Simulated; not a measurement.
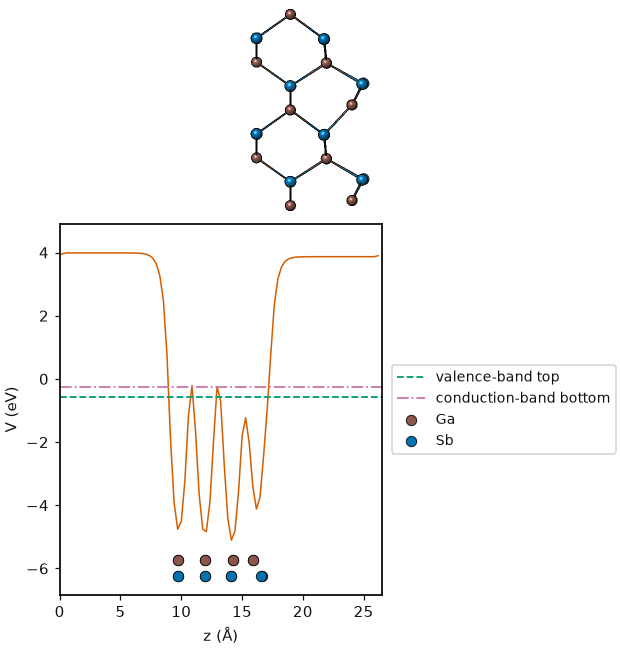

Write a caption with the findings.

Plane-averaged electrostatic potential energy of an electron across the slab; circles at the bottom mark the heights of the atoms. The structure is drawn too. System: a (110) slab cut from GaSb (F-43m), ended by GaSb planes, 16 atoms in the cell, the slab at its places in the relaxed adsorbed structure. Method: DFT PBE+D3(BJ), scalar-relativistic, plane waves, PAW, no spin polarisation, 2×3×1 k mesh, 420 eV cutoff, Gaussian smearing of 0.1 eV.

From the vacuum level at the right face the ionisation potential is 4.43 eV and the electron affinity 4.11 eV; at the left face they are 4.54 and 4.23 eV. The slab's gap, their difference before rounding, is 0.31 eV. The vacuum levels differ by 0.12 eV, so the slab carries a dipole along its normal. The outermost atoms are 6.8 Å apart, which leaves 19.6 Å of vacuum in a cell 26.5 Å high.

The atoms aren't at rest in this cell (largest force 1.2 eV/Å), so the relaxed material can differ. Spin-orbit coupling is left out, which matters for Sb.

The PBE+D3(BJ) single point behind this (16 atoms in its input) took 9.2 s on 4 threads of AMD EPYC 9R45 (Zen 5), with a peak memory of 3 GiB. Command: `dft run input.yaml --threads 4 --pin off --max-ram 10240MiB --backend cpu --events-out ev --progress --plain --runs-dir out`. The host was shared, so the time is rough. The program was a development build.
